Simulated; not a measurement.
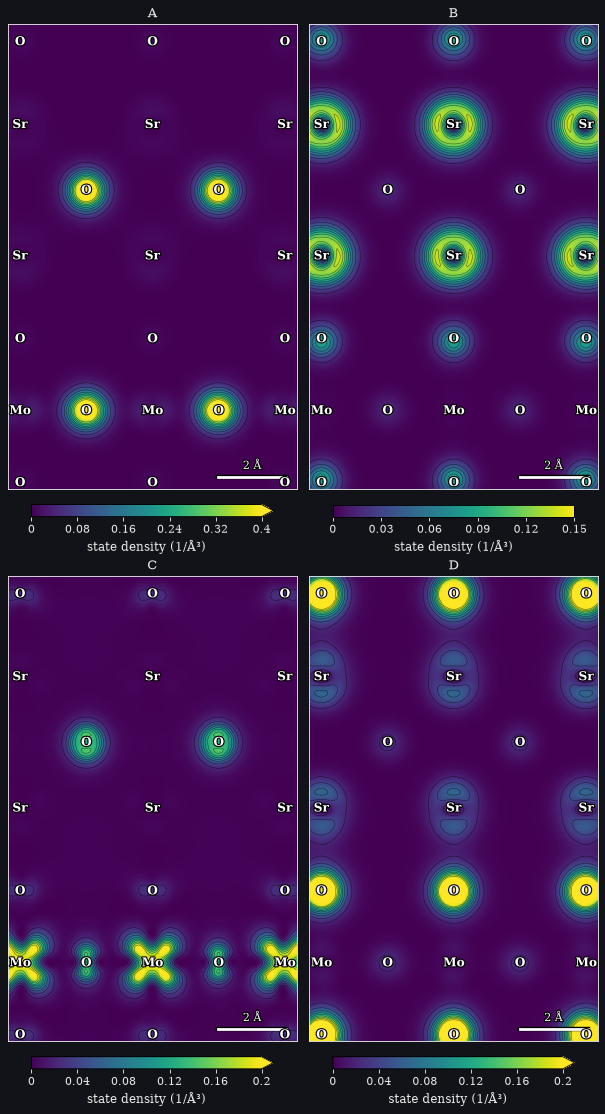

Sr$_{2}$MoO$_{4}$: densities of the states in four energy windows, on the (100) plane of the conventional cell.

Space group I4/mmm; the calculation finds a residual pressure of about 3 GPa at this fixed cell. It comes out metallic at this level (no spin, no Hubbard term), which in such compounds can be an artefact. The cell comes from a database of computed structures, not from a measurement.

All numbers below come from DFT PBE, scalar-relativistic, plane waves, PAW.

In a PAW calculation such maps are meaningful between the atoms, not at the nuclei.

Q: Match the panels to the energy ranges (zero at the Fermi level): −20.9 to −19.4 eV, −18.9 to −18.2 eV, −17.6 to −16.3 eV and 0.0 to +1.2 eV.

A: Panel A: −20.9 to −19.4 eV, a separate group of bands (semicore or deep states), mainly O 2s (75 %).
Panel B: −17.6 to −16.3 eV, a separate group of bands (semicore or deep states), mainly Sr 4p (85 %) and O 2s (10 %).
Panel C: 0.0 to +1.2 eV, the empty states just over the Fermi level, mainly Mo 4d (70 %) and O 2p (25 %).
Panel D: −18.9 to −18.2 eV, a separate group of bands (semicore or deep states), mainly O 2s (60 %) and Sr 4p (30 %).
The characters are Löwdin shares on a minimal set of atomic orbitals.

Run times: of two timed runs behind this (inputs of 7 atoms), the shorter took 27 s of wall time and the longer 2.1 min, on 2 threads of Intel Xeon at 2.5 GHz (Skylake/Cascade Lake). Launch command: `dft run input.yaml --threads 2 --pin off --max-ram 4096MiB --backend cpu --events-out ev --progress --plain --runs-dir out`. The hosts were shared, and the program was a development build.
